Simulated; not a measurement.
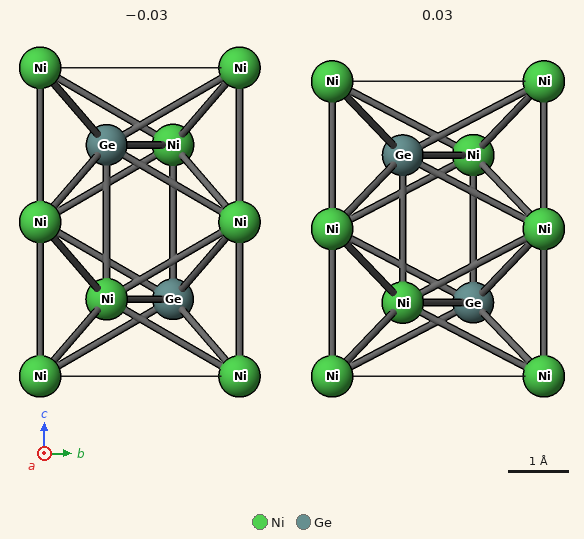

Solid Ni$_{2}$Ge (set up in P6_3/mmc), under biaxial strain in the a–b plane (c relaxed, atoms fixed by symmetry), with energies (extrapolated to zero smearing) counted from the relaxed crystal, which is the row at zero. The picture shows the first and the last member. The picture is a ball-and-stick view of the cell of the calculation, seen along the a axis.

Computed with an electronic-structure code: DFT r2SCAN, scalar-relativistic, plane waves, PAW. Set-up: plane-wave cutoff 500 eV; k-point mesh 12 × 12 × 8; occupations gaussian; smearing width 0.1 eV; no spin polarisation; force threshold 0.008 eV/Å.

```tsv
strain	energy (meV/atom)	a (Å)	c (Å)
−0.03	29.89	3.859	5.174
−0.02	13.03	3.899	5.123
−0.01	3.20	3.938	5.077
0.0	0.00	3.978	5.037
0.01	?	?	?
0.02	11.86	4.058	4.972
0.03	25.99	4.097	4.944
```

**Fill in the missing row.**

A parabola through three neighbouring rows (0.0, 0.02, 0.03) gives, with Lagrange weights, (0.3333)(0.00) + (1.0000)(11.86) + (−0.3333)(25.99) = 3.20 meV/atom. The calculation gives 3.04 meV/atom (a = 4.018 Å, c = 5.003 Å). The estimate is 0.16 meV/atom too high. From the first member to the last: Ge–Ni 2.228 → 2.366 Å, Ni–Ni 2.587 → 2.472 Å, Ge–Ni 2.587 → 2.472 Å.

The whole series:

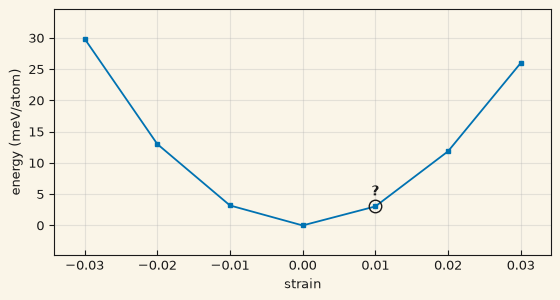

Whether another phase lies lower wasn't checked.

Limits of the set-up: an element that often carries a moment was run without spin polarisation.

Wall times with 6 atoms in the input, where recorded: r2SCAN single point, 85 s on one thread of AMD EPYC 7R43 (Zen 3); r2SCAN cell relaxation (6 runs), 3.8 to 6.7 min each on one thread of Arm Neoverse V1. Launch command: `dft run input.yaml --threads 1 --pin off --max-ram 2560MiB --backend cpu --events-out ev --progress --plain --runs-dir out`. Each time covers all that its run computed. The hosts were shared, so the times are rough. The program was a development build.
